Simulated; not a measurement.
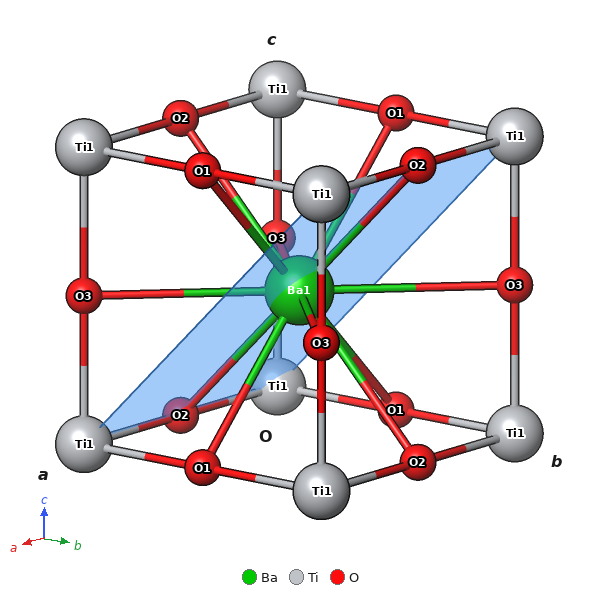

Crystal: BaTiO3, the end point of a relaxation at a target pressure of 12 GPa with DFT PBE+U, scalar-relativistic, plane waves, PAW. The shaded plane is a symmetry element of the crystal. All values are computed from the atomic coordinates in the standard setting (tolerance 0.002 Å).

a = 3.943 Å, b = 3.943 Å, c = 3.943 Å, α = 90.00°, β = 90.00°, γ = 90.00°.

```json
{"atom": "Ba1", "x": "0.5000", "y": "0.5000", "z": "0.5000"}
{"atom": "Ti1", "x": "0.0000", "y": "0.0000", "z": "0.0000"}
{"atom": "O1", "x": "0.0000", "y": "0.5000", "z": "0.0000"}
{"atom": "O2", "x": "0.5000", "y": "0.0000", "z": "0.0000"}
{"atom": "O3", "x": "0.0000", "y": "0.0000", "z": "0.5000"}
```

**Is it a mirror or a glide plane, and what is the operation?**

It is a mirror plane, parallel to (0 1 −1), through (1/2, 1/2, 1/2): x, y, z → x, z, y.

**Onto which atom does it carry each atom (up to whole multiples of a, b and c)?**

Ba1 → Ba1, Ti1 → Ti1, O1 → O3, O2 → O2, O3 → O1.

**What is the crystal's space group?**

Pm-3m (No. 221).

A run of the calculation behind this (5 atoms in its input) took 2.1 min of wall time on one thread of Arm Neoverse V2, with a peak memory of 0.51 GiB. The host was shared, so the time is rough. The program was a development build.
